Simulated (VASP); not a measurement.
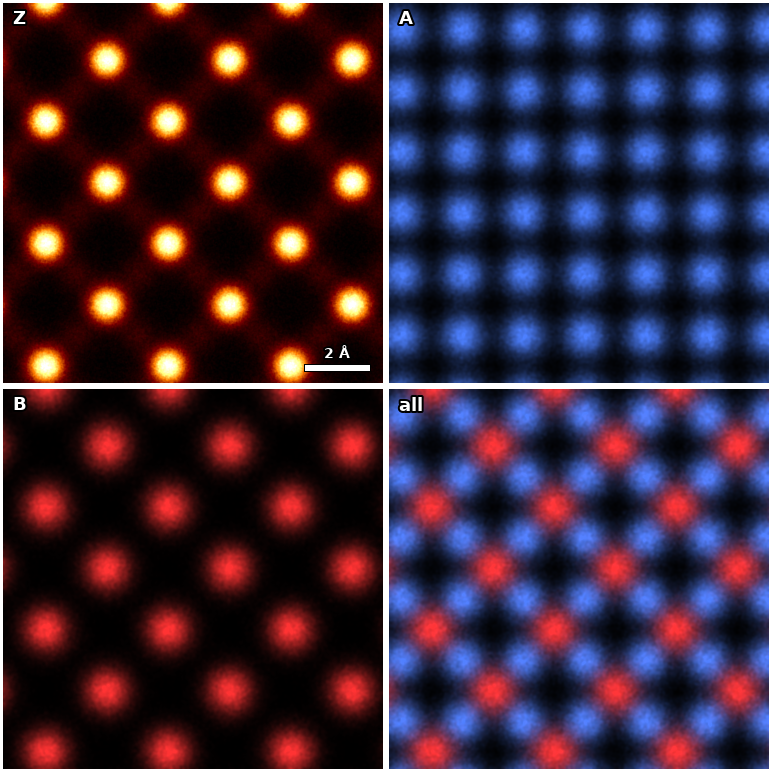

NdSi2 (Fd-3m, No. 227) along [001]. Panel Z: Simulated incoherent Z contrast: every atom adds Z^1.7 spread by a probe of 0.86 Å full width; channelling and multiple scattering are left out. The probe carries 25 % of its weight in a tail 2.5 times as wide. Shot noise was added. The other panels are simulated element maps (the number of atoms of one element along the beam, blurred by 1.1 Å, with counting noise; each on its own scale, no channelling); the last overlays them. Structure: a cell listed in the Materials Project, as set up for an electronic-structure calculation.

```
CELL_PARAMETERS angstrom
7.73030 0.00000 0.00000
0.00000 7.73030 0.00000
0.00000 0.00000 7.73030
ATOMIC_POSITIONS crystal
Nd 0.25000 0.75000 0.25000
Nd 0.00000 0.00000 0.50000
Si 0.87500 0.87500 0.12500
Si 0.37500 0.12500 0.37500
Si 0.62500 0.87500 0.37500
Si 0.12500 0.12500 0.12500
Nd 0.25000 0.25000 0.75000
Nd 0.00000 0.50000 0.00000
Si 0.87500 0.37500 0.62500
Si 0.37500 0.62500 0.87500
Si 0.62500 0.37500 0.87500
Si 0.12500 0.62500 0.62500
Nd 0.75000 0.75000 0.75000
Nd 0.50000 0.00000 0.00000
Si 0.37500 0.87500 0.62500
Si 0.87500 0.12500 0.87500
Si 0.12500 0.87500 0.87500
Si 0.62500 0.12500 0.62500
Nd 0.75000 0.25000 0.25000
Nd 0.50000 0.50000 0.50000
Si 0.37500 0.37500 0.12500
Si 0.87500 0.62500 0.37500
Si 0.12500 0.37500 0.37500
Si 0.62500 0.62500 0.12500
```

**Which element does each lettered map show?**

A: Si, B: Nd. The projected cell (3.87 × 3.87 Å, 90°) holds 6 columns: 4 of Si and 2 of Nd. No column is shared by two of the mapped elements.

The PBE single point behind this (6 atoms in its input) took 2.9 min of wall time on one MPI rank of Intel Xeon 6975P-C (Granite Rapids). Launch command: `mpirun -np 1 vasp_std > vasp.out`. The host was shared, so the time is rough.
